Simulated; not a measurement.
```
Ca Cu
1.0
     5.11830    0.00000    0.00000
    -2.55915    4.43257    0.00000
     0.00000    0.00000    4.05319
Ca Cu
1 5
Direct
  0.00000 0.00000 0.00000
  0.33333 0.66667 0.00000
  0.66667 0.33333 0.00000
  0.50000 0.00000 0.50000
  0.50000 0.50000 0.50000
  0.00000 0.50000 0.50000
```

Space group P6/mmm; a structure from a database of computed crystals, not necessarily the ambient phase; computed without spin polarisation.

All numbers below come from an electronic-structure code, DFT PBE, scalar-relativistic, plane waves, PAW.

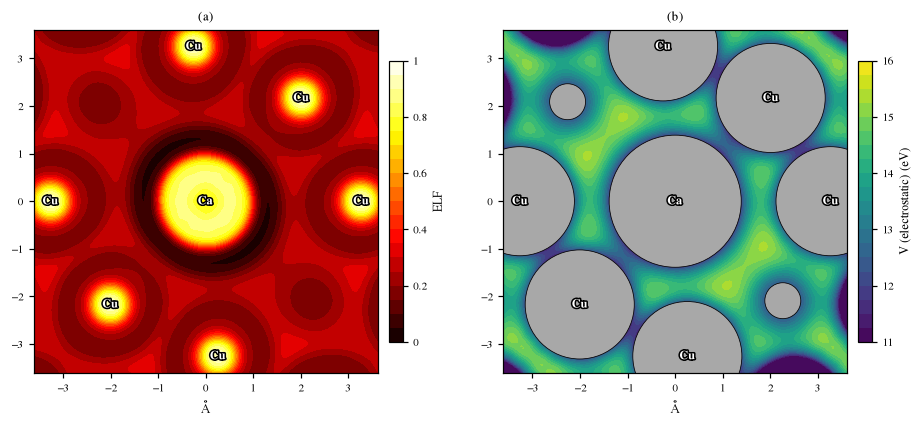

CaCu$_{5}$. (a) electron localisation function; (b) electrostatic potential (local pseudopotential plus Hartree) felt by an electron on the (111) plane of the conventional cell. Grey discs cover the atomic cores in the potential map.

In a PAW calculation such maps are meaningful between the atoms, not at the nuclei.

Question: Interpret the plot.

Answer: The section cuts through Ca and Cu sites.
Cu–Cu (2.51 Å): the ELF is about 0.25 at the midpoint (no shared electron pair shows on this line).
Ca–Cu (2.96 Å): the ELF is about 0.10 at the midpoint (no shared electron pair shows on this line).
Ca–Cu (3.26 Å): the ELF is about 0.15 at the midpoint: no shared electron pair shows on this line.
The features right at Ca and Cu lie inside the PAW spheres, where the map follows smoothed inner orbitals and isn't to be read closely.
Outside the cores the potential energy rises away from the atoms and is highest about 1.6 Å from the nearest atoms; its zero is arbitrary.

Question: Metal or insulator at this level of theory?

Answer: It has no gap at the Fermi level in this calculation.

The PBE cell relaxation behind this (6 atoms in its input) took 3.4 min on one thread of AMD EPYC 7R43 (Zen 3), with a peak memory of 0.77 GiB. Command: `dft run input.yaml --threads 1 --pin off --max-ram 2560MiB --backend cpu --events-out ev --progress --plain --runs-dir out`. The host was shared with other jobs. The program was a development build.
